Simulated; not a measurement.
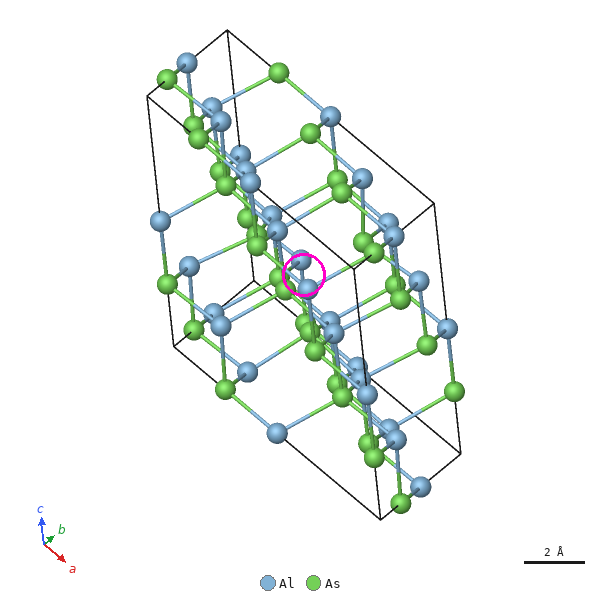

The figure gives a ball-and-stick picture of the atoms, viewed slightly off an axis. The lines enclose the supercell; boundary atoms appear with their images. The host is AlAs, in a cell of 32 sites, and the cell carries a charge of -1. A ring marks the defect's site.

Where does the cell differ from the host, and how?

Answer. An aluminium vacancy. Around the empty site lie four As at about 2.3 Å.

The calculation used an electronic-structure code, DFT PBE, scalar-relativistic, plane waves, PAW, with a cutoff energy of 420 eV, k-points on a 2×2×2 grid, Gaussian smearing of 0.01 eV, collinear spins.

Is there a net moment in the defective cell?

Answer. Yes, a net moment of 0.2 μB per cell in this solution, though bands are partly filled on the k-mesh, so it needn't be a moment of the defect.

The atoms were relaxed in the host's cell with DFT PBE, scalar-relativistic, plane waves, PAW.

A run of the PBE relaxation behind this (31 atoms in its input) took 76 s of wall time on 4 threads of Arm Neoverse N1, with a peak memory of 2.6 GiB. The machine was shared with other jobs. The program was a development build.
